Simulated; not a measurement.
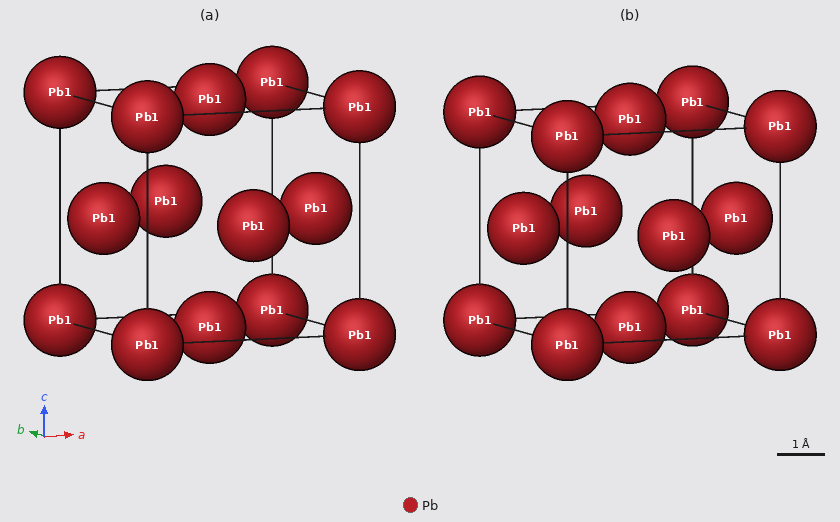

Left: a symmetric starting cell of Pb. Right: the same structure after one change, at the same scale. The picture is a spheres-only view of the conventional cell (4 times the calculation's cell), seen slightly off an axis. Lengths and directions refer to the drawn axes.

Computed with DFT PBEsol, scalar-relativistic, plane waves, PAW. Settings: plane-wave cutoff 420 eV; k-point mesh 14 × 14 × 14; occupations gaussian; smearing width 0.1 eV; no spin polarisation.

Q: Which change leads from the left to the right?

A: The cell is strained by −8.7 % along c and +0.3 % across it (volume −8.0 %), the atoms keeping their fractional coordinates. No relaxation follows. The starting cell wasn't computed here and needn't be at equilibrium, so the pressure needn't be due to the change alone.

Q: How do the computed properties respond?

A: The pressure is 4.5 GPa (not all of it need come from the change, since the unchanged cell can be under pressure at this level too). The principal stresses (compression positive) are 4.8 GPa along c and 4.4 GPa across it. All forces vanish by symmetry. Among the bonded contacts that change: Pb–Pb 3.493 → 3.351 to 3.505 Å. The space group (tolerance 0.01 Å) goes from Fm-3m (No. 225) to I4/mmm (No. 139).

Run time: the PBEsol single point behind this took 8.6 s (wall time) on one thread (processor not recorded). Command: `dft run input.yaml --threads 1 --pin off --max-ram 1331MiB --backend cpu --events-out ev --progress --plain --runs-dir out`. The program was a development build.
